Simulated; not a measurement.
# SrZrO3: gaps at several levels of theory

How do gap and band edges of SrZrO3 move from rung to rung, and at what price?

Program: an electronic-structure code. Level of theory: DFT PBEsol, scalar-relativistic, plane waves, PAW. These are calculated values, not measurements.

That is the level of the relaxation; later steps name their own.

1 further run of the same task is left out (set aside as unsound or not needed).

**1. The system as given**

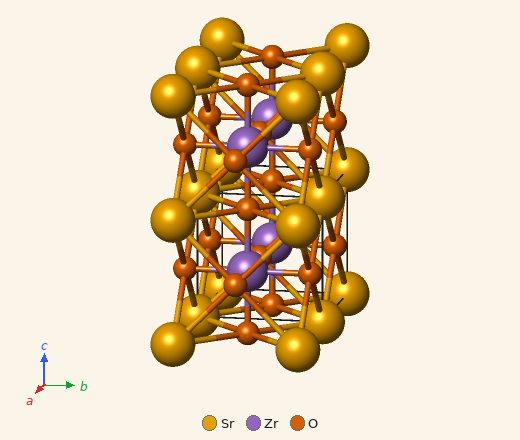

The starting structure, seen slightly off an axis (strontium amber, zirconium purple, oxygen orange). 2×1×2 cells are drawn. Atoms on the faces are drawn again on the opposite ones.

Structure file:

```
CELL_PARAMETERS angstrom
4.12984 0.00000 0.00000
0.00000 4.12984 0.00000
0.00000 0.00000 4.12984
ATOMIC_POSITIONS crystal
Sr 0.00000 0.00000 0.00000
Zr 0.50000 0.50000 0.50000
O 0.50000 0.50000 0.00000
O 0.00000 0.50000 0.50000
O 0.50000 0.00000 0.50000
```

It is the result of an earlier relaxation at this level (volume 14.09 Å³/atom; gap on the mesh: 3.31 eV).

**2. Band edges over the whole zone**

Contents of input.yaml:

```yaml
crystal:
  lattice:
    - [4.1298398786, 0.0, 0.0]
    - [0.0, 4.1298398786, 0.0]
    - [0.0, 0.0, 4.1298398786]
  atoms:
    - { symbol: Sr, position: [0.0, 0.0, 0.0] }
    - { symbol: Zr, position: [0.5, 0.5, 0.5] }
    - { symbol: O, position: [0.5, 0.5, 0.0] }
    - { symbol: O, position: [0.0, 0.5, 0.5] }
    - { symbol: O, position: [0.5, 0.0, 0.5] }
basis:
  ecutwfc: 420
kpoints:
  mp_grid: { grid: [6, 6, 6] }
  band_path: { path: [VBM, CBM], npoints: 2 }
hamiltonian:
  xc: pbesol
scf:
  occupations: { method: gaussian, width: 0.02 }
output:
  forces: true
  stress: true
  eigenvalues: true
```

Run with:

```
> dft run input.yaml --threads 2 --pin off --max-ram 5120MiB --backend cpu --events-out ev --progress --plain --runs-dir out
```

What it wrote:

```text
Warning: RAYON_NUM_THREADS=2 ignored (pool sized by the plan → 2); use --threads N
Engine: dft, x86_64-unknown-linux-gnu
Pseudopotentials: kind: paw
Pseudopotential: Sr, paw, valence charge 10, recommended cutoff 420 eV (normal), Sr.paw
Pseudopotential: Zr, paw, valence charge 12, recommended cutoff 420 eV (normal), Zr.paw
Pseudopotential: O, paw, valence charge 6, recommended cutoff 420 eV (normal), O.paw
Functional definition: PBEsol
  exchange = pbesol_x
  correlation = pbesol_c
Crystal: 5 atoms, lattice volume = 70.437 Å³
Basis set: ecut = 420 eV, 1357 PW (Γ), exchange–correlation on 60×60×60 points (8 copies of the dense FFT grid, shifted against one another)
Bands: 25, of which v1, the nominal top of the filled ones, is band 20 counted from 1 (19 counted from 0)
Symmetry: 48 space group operations
Space group: Pm-3m (ITA 221), of the structure as read, at distance tolerance 4.1e-5 Å
k-points: 20 of 216
Non-local potential: Sr, projectors of the file, l = 0: 3, l = 1: 2, l = 2: 2
Non-local potential: Zr, projectors of the file, l = 0: 3, l = 1: 2, l = 2: 2, l = 3: 2
Non-local potential: O, projectors of the file, l = 0: 2, l = 1: 2, l = 2: 1
PAW form: soft (Blöchl's): semilocal exchange-correlation on the pseudo side does not see the compensation charge
PAW frozen core: Sr, regenerated for the run's functional, and the local potential with it (the file was generated under x = pbe(κ = 0.804, μ = 0.2195149727645171), c = pbe(β = 0.06672455060314922))
PAW frozen core: Zr, regenerated for the run's functional, and the local potential with it (the file was generated under x = pbe(κ = 0.804, μ = 0.2195149727645171), c = pbe(β = 0.06672455060314922))
PAW frozen core: O, regenerated for the run's functional, and the local potential with it (the file was generated under x = pbe(κ = 0.804, μ = 0.2195149727645171), c = pbe(β = 0.06672455060314922))
PAW one-centre angular grid: Sr, 110 points (default); XC on 64 Gauss nodes
PAW one-centre angular grid: Zr, 590 points (default); XC on 64 Gauss nodes
PAW one-centre angular grid: O, 110 points (default); XC on 64 Gauss nodes
Initial density: superposition of atomic densities (neutral atoms: chi_scale 0, normalization atom), corrected by the library's trained network
Initial wavefunctions: pseudopotential atomic-orbital guess
Functional: x = pbesol(κ = 0.804, μ = 0.12345679012345678), c = pbesol(β = 0.046)
SCF iter   1: F=—  HF=-9312.342476 eV  |F-HF|=—  |Δ(HF+E_count)|=         —  Δρ=1.55e-2  dr2=1.45e-1  ethr=1.77e-3  ⟨swp⟩=8.4  Hψ=2840  notcnv=0
preconditioner: auto → Resta (q_TF=auto, 2.483 Å⁻¹)  ε∞=3.7  [insulator: Δε(μ)=3.059 eV  Ē_g=16.175 eV  σ=0.020 eV  W_gap=1.00  n_scr=18 (ndim 8)  ℏωp=26.5 eV  f_vac=0.002  D(μ)=0.00/eV (n_scr^D=0)  ε∞_Penn≈3.7]
SCF iter   2: F=—  HF=-9312.307978 eV  |F-HF|=—  |Δ(HF+E_count)|=   3.45e-2  Δρ=4.14e-3  dr2=7.06e-3  ethr=3.61e-4  ⟨swp⟩=2.2  Hψ=958  notcnv=0  defer=19
SCF iter   3: F=—  HF=-9312.306396 eV  |F-HF|=—  |Δ(HF+E_count)|=   1.58e-3  Δρ=1.15e-3  dr2=7.58e-4  ethr=1.76e-5  ⟨swp⟩=2.0  Hψ=841  notcnv=0  defer=20
SCF iter   4: F=—  HF=-9312.306346 eV  |F-HF|=—  |Δ(HF+E_count)|=   5.07e-5  Δρ=3.14e-4  dr2=3.49e-5  ethr=1.90e-6  ⟨swp⟩=2.1  Hψ=907  notcnv=0  defer=20
SCF iter   5: F=—  HF=-9312.306334 eV  |F-HF|=—  |Δ(HF+E_count)|=   1.20e-5  Δρ=4.69e-5  dr2=8.13e-7  ethr=8.72e-8  ⟨swp⟩=2.0  Hψ=694  notcnv=0  defer=20
SCF iter   6: F=-9312.306335 eV  HF=-9312.306335 eV  |F-HF|=6.94e-8  |Δ(HF+E_count)|=   1.03e-6  Δρ=9.35e-6  dr2=4.21e-8  ethr=2.50e-10  ⟨swp⟩=10.3  Hψ=2508  notcnv=0
SCF 1 converged in 6 iterations: F = -9312.306335 eV  dr2 = 4.21e-8
NSCF: frozen V_eff on 20 k-points
NSCF: frozen V_eff on 20 k-points
NSCF: frozen V_eff on 20 k-points
NSCF: frozen V_eff on 20 k-points
NSCF: frozen V_eff on 4 k-points
NSCF: frozen V_eff on 6 k-points
NSCF: frozen V_eff on 6 k-points
NSCF: frozen V_eff on 6 k-points
NSCF: frozen V_eff on 6 k-points
NSCF: frozen V_eff on 3 k-points
NSCF: frozen V_eff on 3 k-points
SCF converged after 6 iterations
Free energy (F): -9312.306335 eV
Harris-Foulkes:  -9312.306335 eV  (|F-HF|=6.94e-8)
Internal energy: -9312.306335 eV  (E = F + TS)
E sigma→0 (E₀):  -9312.306335 eV
Fermi energy:    10.702053 eV
--- Per-component energies (eV) ---
  E_band       = -169.429387
  E_kinetic    = 1107.591037
  E_local      = -2276.866083  (includes V_loc(G=0)·N_el)
  E_nonlocal   = 424.532549
  E_hartree    = 720.299673
  E_xc         = -554.344639
  E_vxc        = -637.109582  (∫ρ·V_xc dr)
  E_paw        = -6000.040485  (= ΣΔE_a)
  E_vpaw       = -228.187878  (= ΣTr[D̂ρ^β])
  E_aug_tail   = 0.007451  (compensation charges beyond the density's cutoff)
  E_ewald      = -2733.891769
  E_core_change = 0.405932  (= ΣΔE_core)
  E_smearing   = -0.000000  (= −TS)
  E_closure    = -0.000000  (closes the sum)
  Σ components = -9312.306335   (vs F -9312.306335, Δ=0.00e0)
--- Forces (eV/Å), atoms counted from 1 ---
  atom   1  Sr    -0.00000000    -0.00000000     0.00000000
  atom   2  Zr     0.00000000     0.00000000     0.00000000
  atom   3  O      0.00000000     0.00000000    -0.00000000
  atom   4  O      0.00000000     0.00000000     0.00000000
  atom   5  O     -0.00000000    -0.00000000     0.00000000
  max |Σ_I F_I| component: 2.48e-29 eV/Å
--- Stress (GPa, compression-positive) ---
        0.008362      -0.000000       0.000000
        0.000000       0.008362       0.000000
        0.000000       0.000000       0.008362
  P = ⅓ Tr σ = 0.0084 GPa (0.084 kbar)
--- Band table (eV; the first three rows and the last of 20) ---
  k-point 0: bands = ["-37.5913", "-24.1848", "-15.8628", "-15.8628", "-15.8628", "-7.4889", "-7.0842", "-7.0842", "-6.1587", "-6.1587", "-6.1587", "7.2422", "7.2422", "7.2422", "8.0168", "8.0168", "8.0168", "8.7820", "8.7820", "8.7820", "12.3547", "12.3547", "12.3547", "13.5634", "13.9716"]
  k-point 1: bands = ["-37.5903", "-24.1827", "-15.9426", "-15.8605", "-15.8605", "-7.5467", "-7.0779", "-6.8834", "-6.1547", "-6.1547", "-6.0057", "6.9011", "7.1746", "7.1746", "7.7582", "7.7582", "7.8313", "7.9660", "8.7210", "8.7210", "12.4516", "12.9814", "12.9814", "14.1206", "14.3613"]
  k-point 2: bands = ["-37.5882", "-24.1785", "-16.0938", "-15.8559", "-15.8559", "-7.7394", "-7.0654", "-6.2989", "-6.1468", "-6.1468", "-5.7671", "5.8521", "7.0314", "7.0314", "7.0699", "7.3342", "7.3342", "7.5047", "8.6597", "8.6597", "12.6732", "14.2452", "14.2452", "14.9818", "15.1763"]
  k-point 19: bands = ["-37.5792", "-24.1580", "-16.1513", "-16.1513", "-16.1513", "-6.3153", "-6.3153", "-6.3153", "-5.9471", "-5.9471", "-5.9471", "5.1268", "5.1268", "5.5143", "5.5389", "5.5389", "5.5389", "9.0494", "9.0494", "9.0494", "15.1648", "15.1648", "15.1648", "16.4140", "16.4140"]
```

Run time: 11 s. Hardware: 2 threads of Intel Xeon at 2.50GHz (Skylake/Cascade Lake), shared host; peak memory 0.38 GiB.

**3. Levels with PBEsol**

input.yaml, as its differences from that of step 2:

```diff
@@ -15,3 +15,5 @@
   mp_grid: { grid: [6, 6, 6] }
-  band_path: { path: [VBM, CBM], npoints: 2 }
+  band_path:
+    path: [[0.0, 0.0, 0.0], [0.0, 0.5, 0.0], [0.5, 0.5, 0.0], [0.5, 0.5, 0.5]]
+    npoints: 1
 hamiltonian:
@@ -20,2 +22,3 @@
   occupations: { method: gaussian, width: 0.02 }
+  n_extra_bands: 5
 output:
@@ -24 +27,5 @@
   eigenvalues: true
+  write_density: true
+  write_potential: true
+  elf: true
+  volumetric_format: npy
```

Run with:

```
> dft run input.yaml --threads 2 --pin off --max-ram 5120MiB --backend cpu --events-out ev --progress --plain --runs-dir out
```

What it wrote:

```text
Warning: RAYON_NUM_THREADS=2 ignored (pool sized by the plan → 2); use --threads N
scf.n_extra_bands = 5 over 20 filled bands (N_el = 40.0): the run solves 25 bands
[... 8 set-up lines as earlier in the session ...]
Crystal: 5 atoms, lattice volume = 70.437 Å³
Basis set: ecut = 420 eV, 1357 PW (Γ), exchange–correlation on 60×60×60 points (8 copies of the dense FFT grid, shifted against one another)
Bands: 25, of which v1, the nominal top of the filled ones, is band 20 counted from 1 (19 counted from 0)
[... 2 set-up lines as earlier in the session ...]
k-points: 20 of 216
[... 13 set-up lines as earlier in the session ...]
SCF iter   1: F=—  HF=-9312.342476 eV  |F-HF|=—  |Δ(HF+E_count)|=         —  Δρ=1.55e-2  dr2=1.45e-1  ethr=1.77e-3  ⟨swp⟩=8.4  Hψ=2840  notcnv=0
preconditioner: auto → Resta (q_TF=auto, 2.483 Å⁻¹)  ε∞=3.7  [insulator: Δε(μ)=3.059 eV  Ē_g=16.175 eV  σ=0.020 eV  W_gap=1.00  n_scr=18 (ndim 8)  ℏωp=26.5 eV  f_vac=0.002  D(μ)=0.00/eV (n_scr^D=0)  ε∞_Penn≈3.7]
SCF iter   2: F=—  HF=-9312.307978 eV  |F-HF|=—  |Δ(HF+E_count)|=   3.45e-2  Δρ=4.14e-3  dr2=7.06e-3  ethr=3.61e-4  ⟨swp⟩=2.2  Hψ=958  notcnv=0  defer=19
SCF iter   3: F=—  HF=-9312.306396 eV  |F-HF|=—  |Δ(HF+E_count)|=   1.58e-3  Δρ=1.15e-3  dr2=7.58e-4  ethr=1.76e-5  ⟨swp⟩=2.0  Hψ=841  notcnv=0  defer=20
SCF iter   4: F=—  HF=-9312.306346 eV  |F-HF|=—  |Δ(HF+E_count)|=   5.07e-5  Δρ=3.14e-4  dr2=3.49e-5  ethr=1.90e-6  ⟨swp⟩=2.1  Hψ=907  notcnv=0  defer=20
SCF iter   5: F=—  HF=-9312.306334 eV  |F-HF|=—  |Δ(HF+E_count)|=   1.20e-5  Δρ=4.69e-5  dr2=8.13e-7  ethr=8.72e-8  ⟨swp⟩=2.0  Hψ=694  notcnv=0  defer=20
SCF iter   6: F=-9312.306335 eV  HF=-9312.306335 eV  |F-HF|=6.94e-8  |Δ(HF+E_count)|=   1.03e-6  Δρ=9.35e-6  dr2=4.21e-8  ethr=2.50e-10  ⟨swp⟩=15.1  Hψ=4074  notcnv=0
SCF 1 converged in 6 iterations: F = -9312.306335 eV  dr2 = 4.21e-8
NSCF: frozen V_eff on 4 k-points
SCF converged after 6 iterations
Free energy (F): -9312.306335 eV
Harris-Foulkes:  -9312.306335 eV  (|F-HF|=6.94e-8)
Internal energy: -9312.306335 eV  (E = F + TS)
E sigma→0 (E₀):  -9312.306335 eV
Fermi energy:    10.702053 eV
--- Per-component energies (eV) ---
  E_band       = -169.429387
  E_kinetic    = 1107.591037
  E_local      = -2276.866084  (includes V_loc(G=0)·N_el)
  E_nonlocal   = 424.532547
  E_hartree    = 720.299675
  E_xc         = -554.344638
  E_vxc        = -637.109582  (∫ρ·V_xc dr)
  E_paw        = -6000.040485  (= ΣΔE_a)
  E_vpaw       = -228.187878  (= ΣTr[D̂ρ^β])
  E_aug_tail   = 0.007451  (compensation charges beyond the density's cutoff)
  E_ewald      = -2733.891769
  E_core_change = 0.405932  (= ΣΔE_core)
  E_smearing   = -0.000000  (= −TS)
  E_closure    = -0.000000  (closes the sum)
  Σ components = -9312.306335   (vs F -9312.306335, Δ=0.00e0)
--- Forces (eV/Å), atoms counted from 1 ---
  atom   1  Sr    -0.00000000    -0.00000000     0.00000000
  atom   2  Zr     0.00000000    -0.00000000     0.00000000
  atom   3  O     -0.00000000    -0.00000000     0.00000000
  atom   4  O      0.00000000     0.00000000     0.00000000
  atom   5  O     -0.00000000    -0.00000000     0.00000000
  max |Σ_I F_I| component: 5.75e-29 eV/Å
--- Stress (GPa, compression-positive) ---
        0.008359       0.000000       0.000000
       -0.000000       0.008359       0.000000
        0.000000       0.000000       0.008359
  P = ⅓ Tr σ = 0.0084 GPa (0.084 kbar)
--- Band table (eV; the first three rows and the last of 20) ---
  k-point 0: bands = ["-37.5913", "-24.1848", "-15.8628", "-15.8628", "-15.8628", "-7.4889", "-7.0842", "-7.0842", "-6.1587", "-6.1587", "-6.1587", "7.2422", "7.2422", "7.2422", "8.0168", "8.0168", "8.0168", "8.7820", "8.7820", "8.7820", "12.3547", "12.3547", "12.3547", "13.5634", "13.9716"]
  k-point 1: bands = ["-37.5903", "-24.1827", "-15.9426", "-15.8605", "-15.8605", "-7.5467", "-7.0779", "-6.8834", "-6.1547", "-6.1547", "-6.0057", "6.9011", "7.1746", "7.1746", "7.7582", "7.7582", "7.8313", "7.9660", "8.7210", "8.7210", "12.4516", "12.9814", "12.9814", "14.1206", "14.3613"]
  k-point 2: bands = ["-37.5882", "-24.1785", "-16.0938", "-15.8559", "-15.8559", "-7.7394", "-7.0654", "-6.2989", "-6.1468", "-6.1468", "-5.7671", "5.8521", "7.0314", "7.0314", "7.0699", "7.3342", "7.3342", "7.5047", "8.6597", "8.6597", "12.6732", "14.2452", "14.2452", "14.9818", "15.1763"]
  k-point 19: bands = ["-37.5792", "-24.1580", "-16.1513", "-16.1513", "-16.1513", "-6.3153", "-6.3153", "-6.3153", "-5.9471", "-5.9471", "-5.9471", "5.1268", "5.1268", "5.5143", "5.5389", "5.5389", "5.5389", "9.0494", "9.0494", "9.0494", "15.1648", "15.1648", "15.1648", "16.4140", "16.4140"]
```

Wall time 6.2 s (2 threads of Intel Xeon at 2.50GHz (Skylake/Cascade Lake), shared host); peak memory 0.38 GiB.

Levels at named points, in eV from the top of the last band filled by count:

| point | band 18 | band 19 | band 20 | band 21 | band 22 | band 23 |
| --- | --- | --- | --- | --- | --- | --- |
| Γ | -0.27 | -0.27 | -0.27 | 3.31 | 3.31 | 3.31 |
| X | -1.69 | -0.41 | -0.41 | 3.75 | 5.94 | 5.94 |
| M | -1.45 | -0.70 | -0.07 | 5.93 | 5.93 | 6.64 |
| R | 0.00 | 0.00 | 0.00 | 6.12 | 6.12 | 6.12 |

(Part 1 of 2 ends here.)
